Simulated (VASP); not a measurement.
## Electronic structure of TiO$_{2}$ (slab) in real space

```yaml
crystal:
  lattice:
    - [6.49435, 0.00000, 0.00000]
    - [0.00000, 2.95740, 0.00000]
    - [0.00000, 0.00000, 25.02767]
  atoms:
    - { symbol: O, position: [0.00000, 0.00000, 0.32205] }
    - { symbol: O, position: [0.50000, 0.00000, 0.44877] }
    - { symbol: O, position: [0.68585, 0.50000, 0.36362] }
    - { symbol: O, position: [0.00000, 0.00000, 0.42303] }
    - { symbol: O, position: [0.31415, 0.50000, 0.36362] }
    - { symbol: O, position: [0.00000, 0.00000, 0.57697] }
    - { symbol: O, position: [0.20454, 0.50000, 0.50000] }
    - { symbol: O, position: [0.50000, 0.00000, 0.55123] }
    - { symbol: O, position: [0.79546, 0.50000, 0.50000] }
    - { symbol: O, position: [0.68585, 0.50000, 0.63638] }
    - { symbol: O, position: [0.00000, 0.00000, 0.67795] }
    - { symbol: O, position: [0.31415, 0.50000, 0.63638] }
    - { symbol: Ti, position: [0.50000, 0.00000, 0.37543] }
    - { symbol: Ti, position: [0.00000, 0.50000, 0.36510] }
    - { symbol: Ti, position: [0.00000, 0.00000, 0.50000] }
    - { symbol: Ti, position: [0.50000, 0.50000, 0.50000] }
    - { symbol: Ti, position: [0.50000, 0.00000, 0.62457] }
    - { symbol: Ti, position: [0.00000, 0.50000, 0.63490] }
```

Method: Kohn-Sham DFT of a periodic cell, PBEsol, VASP PAW PBE potentials, recommended (VASP).

Core electrons are frozen (PAW), and the valence fields are smoothed inside the atomic spheres.

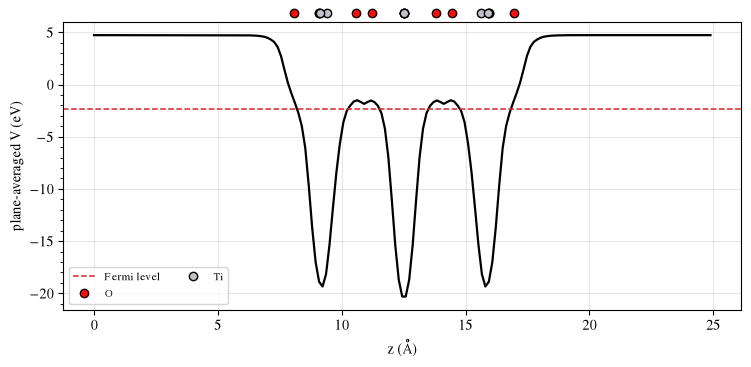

Figure 1. Plane average of the electrostatic potential energy of an electron across the slab. Circles mark the heights of the atoms.

**How far above the Fermi level of the calculation is the vacuum level?**

7.1 eV. The slab has a gap, so where the Fermi level lies in it, or at its edge, is a convention, and this isn't a work function in the metallic sense.

**How thick is the slab, and how wide the vacuum?**

The outermost nuclei are 8.9 Å apart, in 9 atomic planes; the rest of the cell's height, 16.1 Å, is vacuum.

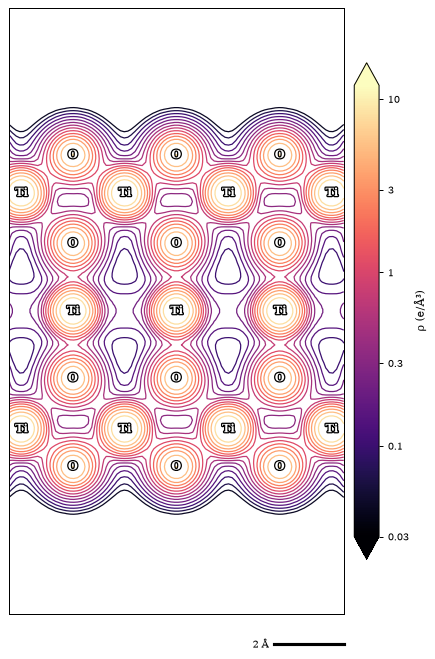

Figure 2. Valence pseudo-density on the (100) plane of the calculation cell, a cut from vacuum to vacuum.

**Describe what can be read from this map.**

The section cuts through O and Ti sites. Ti–O (1.83 Å): the density is about 1 e/Å³ at the midpoint. Ti–O (1.93 Å): the density is about 0.78 e/Å³ at the midpoint. The density dies away to nearly zero in the vacuum.

Timing: the VASP run behind this took 12 min on 8 MPI ranks of Intel Xeon Platinum 8488C (Sapphire Rapids). The command was `mpirun -np 8 vasp_std > vasp.out`. The host was shared, so the time is rough.
